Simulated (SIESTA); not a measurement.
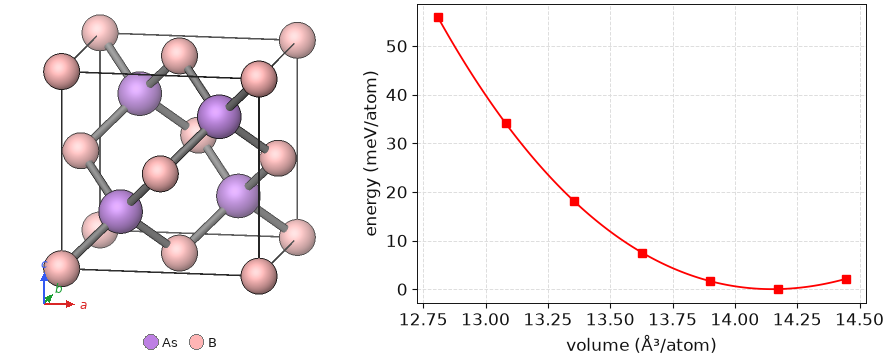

The figure shows the energy against volume for BAs, space group F-43m (No. 216). The conventional cell is drawn beside the plot.

Structure:
```
As B
1.0
     0.00000    2.38850    2.38850
     2.38850    0.00000    2.38850
     2.38850    2.38850    0.00000
As B
1 1
Direct
  0.75000 0.75000 0.75000
  0.00000 0.00000 0.00000
```

Method: DFT in numerical atomic orbitals with pseudopotentials, no spin polarisation; energies at scaled volumes of the given cell, shape and fractions fixed, counted from the fit's minimum, third-order Birch-Murnaghan fit (SIESTA 5.4.2). Level: PBE.

- k mesh: 10×10×10
- occupations: Fermi–Dirac
- smearing width: 0.05 eV
- potentials: PseudoDojo 0.4 standard, converted to PSML, two zetas on semicore shells
- program settings: basis DZP, mesh cutoff 500 Ry

This calculation gives: equilibrium volume 14.15 Å³/atom and bulk modulus 115 GPa.

Now B is replaced by Ga on all its sites, which gives GaAs in the same structure. The second calculation uses k mesh 8×8×8. What happens?

The equilibrium volume rises from 14.15 to 23.85 Å³/atom (+69 %) and the bulk modulus falls from 115 to 66 GPa (−43 %).

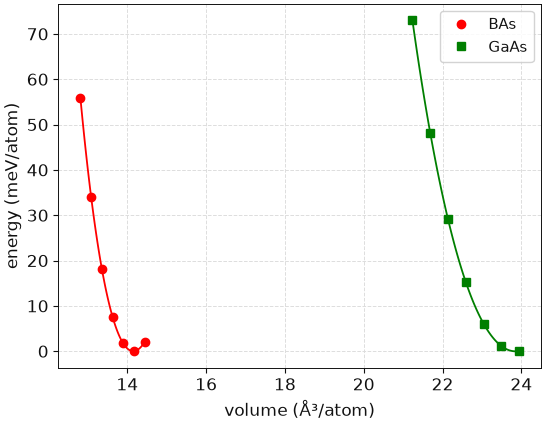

The two results together.

For BAs, limits of the calculation: mulliken charges mean little with such far-reaching orbitals.

For GaAs, limits of the calculation: the fit and the printed pressures may not fully agree, or the minimum may lie near the end of the range; mulliken charges mean little with such far-reaching orbitals.

V0 and the bulk modulus come from third-order Birch–Murnaghan fits.

Of two timed runs behind this (PBE equation of state; inputs of 2 atoms), the shorter took 4.8 min of wall time and the longer 35 min, on one thread of Intel Xeon Platinum 8488C (Sapphire Rapids) or Intel Xeon at 2.5 GHz (Skylake/Cascade Lake). The hosts were shared with other jobs, which can slow a run.
